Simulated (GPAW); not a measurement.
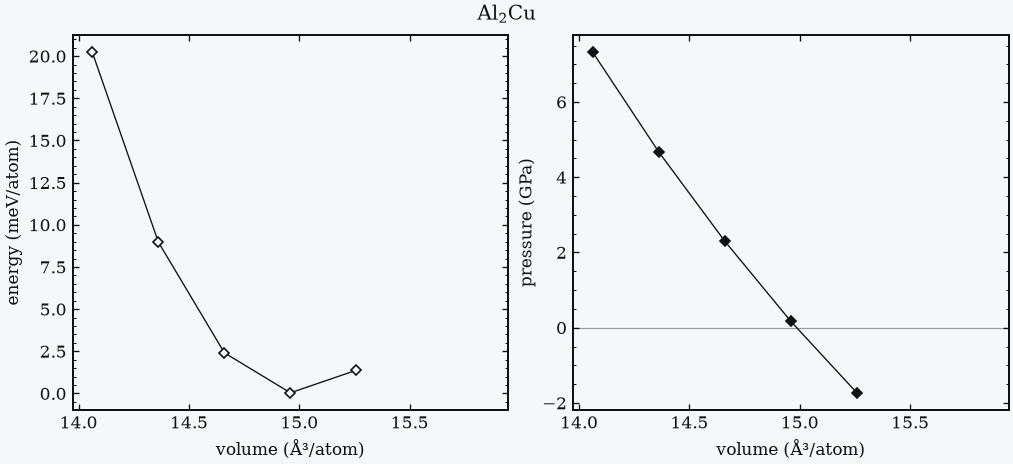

The plot gives the computed energy and pressure against volume for Al₂Cu, space group I4/mcm (No. 140).

Structure:
```
CELL_PARAMETERS angstrom
-3.03350 3.03350 2.43850
3.03350 -3.03350 2.43850
3.03350 3.03350 -2.43850
ATOMIC_POSITIONS crystal
Cu 0.25000 0.25000 0.00000
Cu 0.75000 0.75000 0.00000
Al 0.34190 0.15810 0.50000
Al 0.84190 0.34190 0.18380
Al 0.65810 0.84190 0.50000
Al 0.15810 0.65810 0.81620
```

Calculation (GPAW 26.7.0): PAW DFT in plane waves, on a grid or in atomic orbitals, no spin polarisation; energies at scaled volumes of the given cell, shape and fractions fixed, counted from the fit's minimum, third-order Birch-Murnaghan fit. Level: PBE.

- k mesh: 6×6×6
- occupations: Fermi–Dirac
- smearing width: 0.05 eV
- potentials: GPAW PAW data sets (gpaw data 1.2.1)
- wave cutoff: 600 eV
- program settings: basis pw

The points at volume 15.56 Å³/atom and 15.86 Å³/atom are left out of the plot. What values does the calculation give there?

```tsv
volume (Å³/atom)	energy (meV/atom)	pressure (GPa)
15.56	6.12	-3.42
15.86	13.84	-4.93
```

Keep in mind: the atomic fractions, and in a volume scan the shape, are frozen while scaling, which makes layered, chain and framework solids too stiff.

Timing: the PBE equation of state behind this (6 atoms in its input) took 13 min of wall time on one thread of Arm Neoverse V1. The host was shared with other jobs, which can slow a run.
